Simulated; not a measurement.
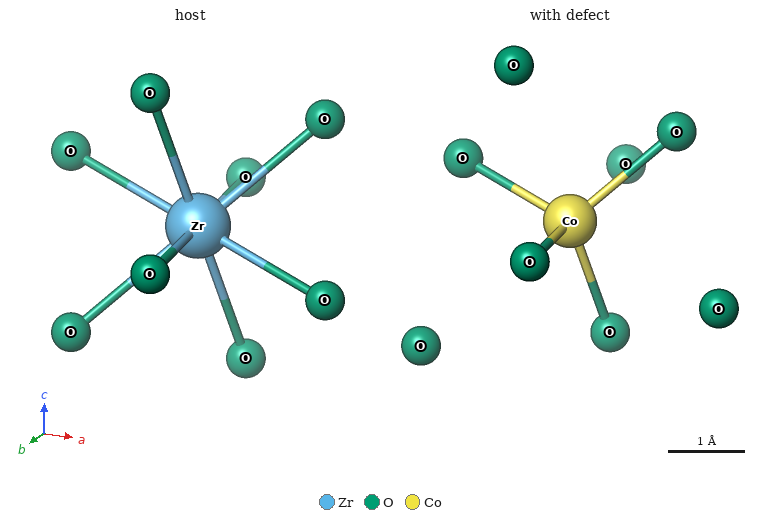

Left: perfect ZrO2. Right: the same region with one point defect, after relaxing the atoms in a supercell of 24 sites. Style: ball-and-stick. Shown: the atoms within 3.3 Å of one point, from a free direction.

Level of theory: DFT PBE, scalar-relativistic, plane waves, PAW. (plane-wave cutoff 420 eV; k-point mesh 2 × 2 × 2; occupations gaussian; smearing width 0.01 eV; collinear spin) The cell is small and the k-mesh coarse, so the numbers are rough. The axes drawn are those of the host's conventional cell.

What kind of defect was made?

Answer. A zirconium atom is replaced by cobalt.

The charge state of the cell is 0.

What does the relaxation do around it?

Answer. In the host the Zr atom has 8 O at 2.22 Å; the Co atom ends with 4 O at 1.86 Å. Of the host's atoms, an oxygen atom moves furthest from its site, by 0.38 Å. The cell's net moment is 5.00 μB.

Of two of the runs behind this (inputs of 24 atoms), the shorter needed 0.93 s of wall time and the longer 2.8 min, on 4 threads of Arm Neoverse V1 or Intel Xeon 6975P-C (Granite Rapids). The machines were shared, and the program was a development build.
